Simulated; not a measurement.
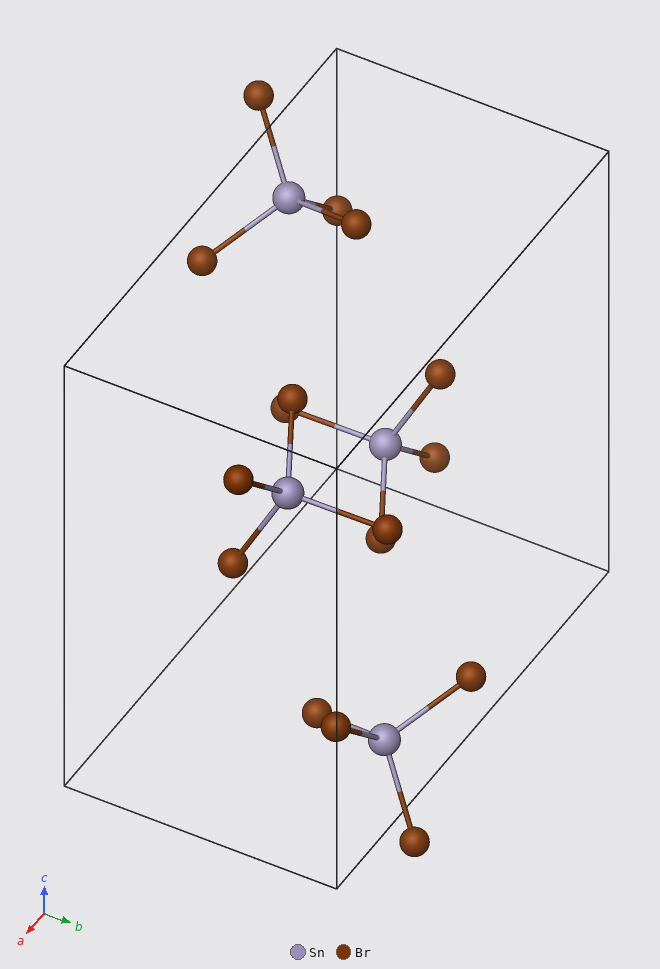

Figure: ball-and-stick view along [111]. Lines trace the edges of the conventional unit cell. Finite groups of bonded atoms are drawn whole.

Cell dimensions are a = 11.48 Å, b = 7.63 Å, c = 11.66 Å, α = 90.00°, β = 103.59°, γ = 90.00°.

Counted as bonded: Br–Sn up to 3.12 Å (cut-off distances).

The composition is SnBr₄.

> What surrounds each Br atom?

Each Br has one Sn at about 2.5 Å.

> What lies around Sn?

Four Br in a tetrahedral arrangement at about 2.5 Å.

> How far does the bonding extend?

The bonds build separate SnBr4 groups.

The cell started as a structure listed in the Materials Project. The final geometry of a relaxation with DFT PBE, scalar-relativistic, plane waves, PAW is shown.

Timing: the PBE cell relaxation behind this (20 atoms in its input) needed 47 s of wall time on 4 threads of Intel Xeon 6975P-C (Granite Rapids), with a peak memory of 2.8 GiB. The host was shared with other jobs. The program was a development build.
